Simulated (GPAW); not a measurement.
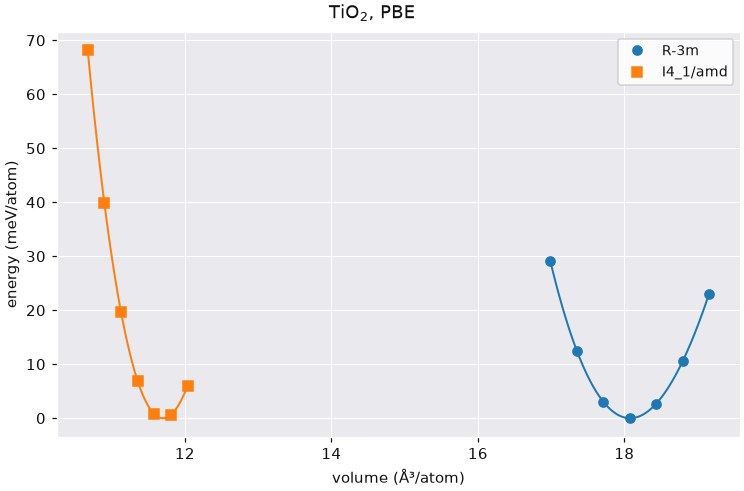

Calculation (GPAW 26.7.0): PAW DFT in plane waves, on a grid or in atomic orbitals, no spin polarisation; energies at scaled volumes of the given cell, shape and fractions fixed, counted from the fit's minimum, third-order Birch-Murnaghan fit. Level: PBE.

occupations Fermi–Dirac; smearing width 0.05 eV; potentials GPAW PAW data sets (gpaw data 1.2.1); wave cutoff 800 eV.

Energy against volume, with one curve for each structure, for TiO₂. Each energy curve has its own zero, so the curves don't rank the structures.

Settings that differ: R-3m: k mesh 10×10×10; I4_1/amd: k mesh 7×7×7.

The fitted equilibrium volumes, smallest first, are I4_1/amd 11.699, R-3m 18.079 Å³/atom. The fitted bulk moduli, smallest first, are R-3m 127.2, I4_1/amd 207.2 GPa.

Limits of the calculation: the atomic fractions, and in a volume scan the shape, are frozen while scaling, which makes layered, chain and framework solids too stiff.

Of two timed runs behind this (PBE equation of state; inputs of 3 to 6 atoms), the shorter took 6.5 min of wall time and the longer 29 min, on 1 to 4 threads or MPI ranks of Intel Xeon Platinum 8375C (Ice Lake) or Intel Xeon Platinum 8581C (Emerald Rapids). The hosts were shared with other jobs.
